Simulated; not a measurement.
A series of calculations on TiSi2 and related structures

### Relaxation

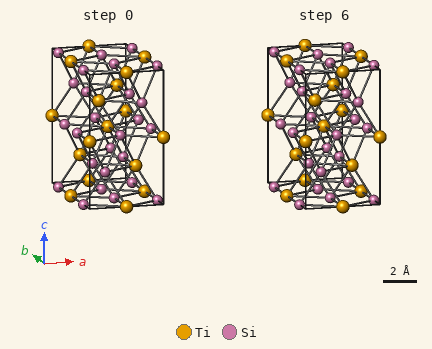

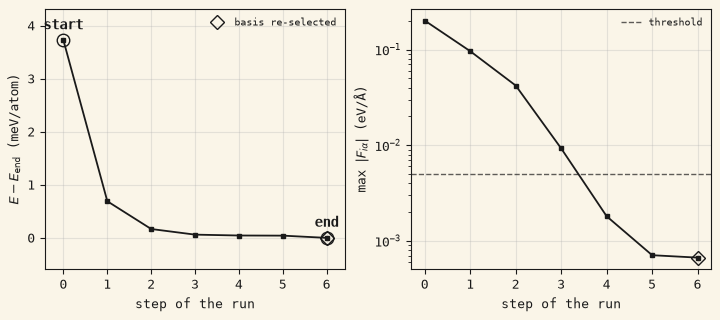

First and last geometry of a relaxation of crystalline TiSi₂ (set up in Fddd), with the history of the run. The picture is a ball-and-stick view of the conventional cell (4 times the calculation's cell), seen slightly off an axis. Lengths and directions refer to the drawn axes.

Theory: DFT PBE, scalar-relativistic, plane waves, PAW. (plane-wave cutoff 420 eV; k-point mesh 10 × 10 × 10; occupations gaussian; smearing width 0.1 eV; no spin polarisation; cell and atoms relaxed; force threshold 0.005 eV/Å; at most 80 steps)

### Did the run converge, and what did it change?

It converged. After 5 accepted moves (6 points after the start) the energy has fallen by 3.7 meV per atom. Largest force component: 0.2 eV/Å at the start, 0.00067 eV/Å at the end. Pressure: 2.28 GPa at the start and 0.00 GPa at the end. The SCF was repeated once at an unchanged geometry on a basis and grid sized afresh for the cell, which shifted the energy by less than 0.05 meV per atom at most. The largest moves relative to the cell, 0.032 Å, are those of Si atoms. Ti stays in place. The volume changes by +1.6 %, with a 4.773 → 4.808 Å (+0.7 %), b 8.236 → 8.270 Å (+0.4 %), c 8.523 → 8.559 Å (+0.4 %). Some distances before and after: Si–Ti 2.743 → 2.786 Å, Si–Ti 2.536 → 2.557 Å, Ti–Ti 3.194 → 3.209 Å, Si–Si 2.538 → 2.534 Å. The space group stays Fddd (No. 70).

### Relaxation

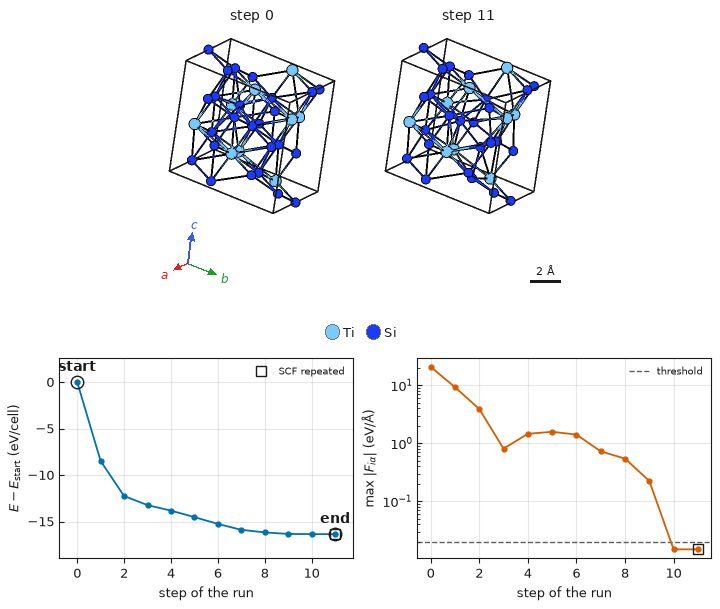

First and last geometry of a relaxation of a defect cell of composition Ti8Si17, with the history of the run. A ball-and-stick model of the cell of the calculation (origin shifted), seen slightly off an axis.

Case: Si interstitial, charge +0, atoms relaxed.

Computed with DFT PBE, scalar-relativistic, plane waves, PAW. Settings: plane-wave cutoff 420 eV; k-point mesh 4 × 4 × 4; occupations gaussian; smearing width 0.1 eV; mesh shifted by (0.5, 0.5, 0.5); no spin polarisation; atoms relaxed in a fixed cell; force threshold 0.02 eV/Å; at most 60 steps.

> Read the history and describe the run.

It converged. The atom that moves furthest is a Si atom (1.65 Å along [0 1 −1]). Largest moves by element: Si 1.65 Å, Ti 0.19 Å. The cell stays as it was. Some distances before and after: Si–Ti 4.207 → 2.570 Å, Si–Ti 2.557 → 4.096 Å, Si–Ti 2.786 → 4.291 Å, Si–Ti 4.487 → 3.033 Å. New near contacts form, among them: Si–Si (3.21 → 2.19 Å), Si–Ti (3.44 → 2.61 Å), Si–Ti (3.75 → 2.69 Å), Si–Ti (4.21 → 2.57 Å). Near contacts open, among them: Si–Ti (2.56 → 4.10 Å). Among the angles between lasting bonds that change: Si–Si–Si 75.6° → 126.9°, Ti–Si–Si 114.3° → 66.2°, Ti–Si–Si 106.3° → 153.9°. Over 10 accepted moves (11 points after the start) the energy falls by 16.360 eV per cell of the calculation. Largest force component: 21 eV/Å at the start, 0.015 eV/Å at the end. 1 step only repeated the SCF at the same geometry. Cost: 6.1 min on 4 threads of Intel(R) Xeon(R) Platinum 8488C (Sapphire Rapids), with other jobs on the host, peak memory 1.7 GiB.

Limits of the set-up: the periodic images lie only 7.7 Å apart, so the values are limited by the cell's size.

### Path

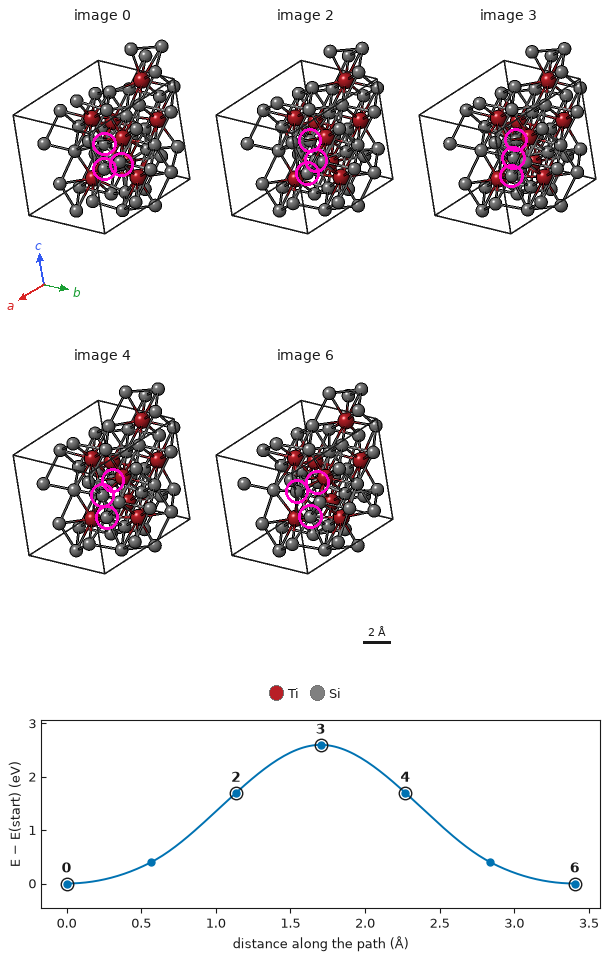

A nudged-elastic-band calculation for a defect cell of composition Ti8Si17 (25 atoms in the cell). Images are numbered from 0 (start) to 6 (end). The picture is a ball-and-stick view of the simulation cell (origin moved), seen from a free direction. The atoms that move most are ringed. Bonds to atoms that aren't drawn are left out.

Theory: DFT PBE, scalar-relativistic, plane waves, PAW. Set-up: plane-wave cutoff 420 eV; k-point mesh 4 × 4 × 4; Gaussian smearing 0.1 eV; 5 movable images; climbing image.

**What happens along the path, and what is the barrier?**

The two ends have the same energy, and the highest point, image 3, lies 2.60 eV above the start. A Si atom travels furthest, 2.37 Å from end to end, along [1 0 1], on a straight line. At the highest image its nearest neighbour (Si) is 2.02 Å away, against 2.19 Å at the start, and the surrounding atoms stand up to 0.35 Å off the mean of their end positions. Breaking: 2 Si–Si (2.19 → 3.66–3.67 Å). Forming: 2 Si–Si (3.66–3.67 → 2.19 Å). The band converged in 6 iterations. The largest component of the band force went from 21 to 0.043 eV/Å. The climbing image converged on the top of the path. Its curvatures weren't checked.

Limits of the set-up: the periodic images lie only 7.7 Å apart, so the values are limited by the cell's size.

The run took 17 min on 4 threads of Intel(R) Xeon(R) Platinum 8488C (Sapphire Rapids) (shared host), peak memory 4.9 GiB.
